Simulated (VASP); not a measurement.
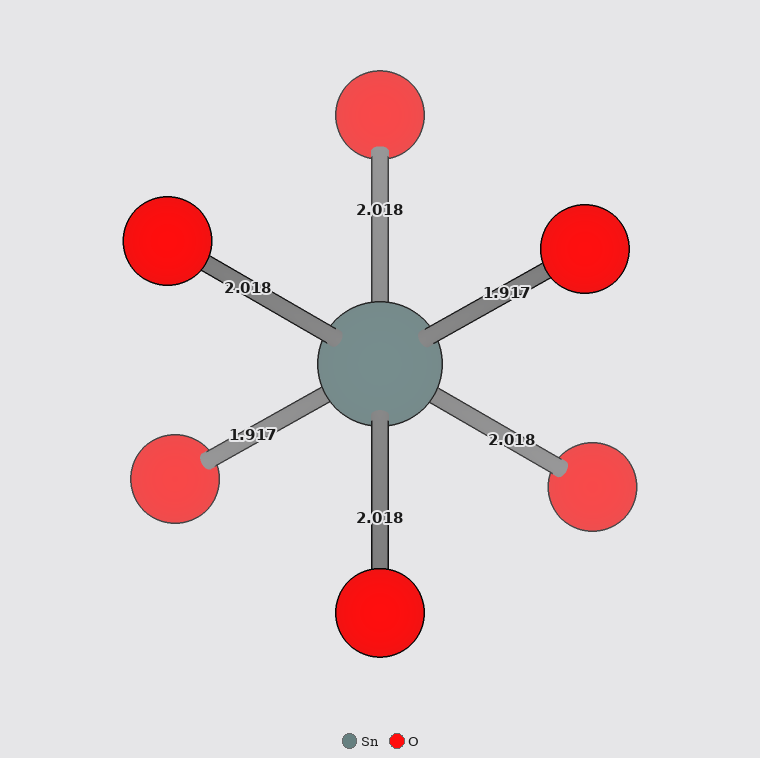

The surroundings of site Sn1 (at 0.000, 0.000, 0.000) in Sr$_{2}$SnO$_{4}$ (I4/mmm), with bond lengths in Å.

Origin of the cell: an entry of the Crystallography Open Database, as set up for an electronic-structure calculation.

```
Sn Sr O
1.0
     4.03700    0.00000    0.00000
     0.00000    4.03700    0.00000
     0.00000    0.00000   12.53000
Sn Sr O
2 4 8
Direct
  0.00000 0.00000 0.00000
  0.50000 0.50000 0.50000
  0.50000 0.50000 0.14700
  0.00000 0.00000 0.35300
  0.00000 0.00000 0.64700
  0.50000 0.50000 0.85300
  0.00000 0.50000 0.00000
  0.50000 0.00000 0.00000
  0.50000 0.50000 0.34700
  0.00000 0.00000 0.15300
  0.50000 0.00000 0.50000
  0.00000 0.50000 0.50000
  0.00000 0.00000 0.84700
  0.50000 0.50000 0.65300
```

Bond valence s = exp((R0 − d)/b), R0 fitted to published crystal structures with b = 0.37 Å; R0 in Å: Sn4+–O 1.887.

Calculate the bond-valence sum of Sn1 from the bonds drawn.

2 × 0.922 + 4 × 0.702 = 4.65 v.u., against a formal valence of 4: overbonded (bonds short for this ion) by 0.65.

Further R0 (Å): Sr2+–O 2.105.

And over the whole structure?

| site | x, y, z | formal valence | bond-valence sum | difference |
| --- | --- | --- | --- | --- |
| Sn1 | 0.000, 0.000, 0.000 | +4 | 4.66 | 0.66 |
| Sr1 | 0.500, 0.500, 0.147 | +2 | 1.61 | -0.39 |
| O1 | 0.000, 0.500, 0.000 | −2 | 2.15 | 0.15 |
| O2 | 0.500, 0.500, 0.347 | −2 | 1.80 | -0.20 |

These sums include all anions within 5 Å. The global instability index (root mean square of the differences over all atoms) is 0.35 v.u.: above 0.2, which by the usual rule of thumb marks a strained structure. The cell was not relaxed for this table, and a volume that is off by a few per cent shifts all sums together.

Time and hardware: the PBE single point behind this (7 atoms in its input) needed 24 min of wall time on one MPI rank of AMD EPYC 7R43 (Zen 3). The command was `mpirun -np 1 vasp_std > vasp.out`. The host was shared, so the time is rough.
